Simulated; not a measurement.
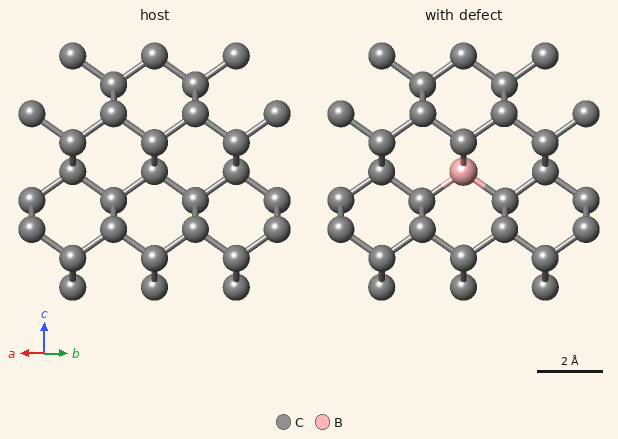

Left: perfect C. Right: the same region with one point defect, after relaxing the atoms in a supercell of 54 sites. The picture is a ball-and-stick view of the atoms within 4.6 Å of one point, in a slice 5.0 Å thick across the line of sight, seen along [110].

Method: DFT, PBE, plane-wave PAW, default files, scalar-relativistic. Set-up: plane-wave cutoff 420 eV; k-point mesh 3 × 3 × 3; occupations fermi dirac; smearing width 0.01 eV; no spin polarisation. A uniform background neutralises the charged cell. The axes drawn are those of the host's conventional cell.

> Which defect is it?

A carbon atom is replaced by boron.

The charge state of the cell is −1.

> What does the relaxation do around it?

In the host the C atom has 4 C at 1.54 Å; the B atom ends with 4 C at 1.58 Å. Of the host's atoms, a carbon atom moves furthest from its site, by 0.03 Å. Relaxing the atoms from the host's sites lowers the energy by 0.13 eV.

Limits of the set-up: the periodic images lie only 7.6 Å apart, so the values are limited by the cell's size; the cell is charged, on a uniform background, and energies carry no finite-size correction.

The run behind this (54 atoms in its input) took 68 s of wall time on one thread of Arm Neoverse V2, with a peak memory of 0.72 GiB. Command: `dft run input.yaml --threads 1 --pin off --max-ram 3072MiB --backend cpu --events-out ev --progress --plain --runs-dir out`. The machine was shared, so the time is rough. The program was a development build.
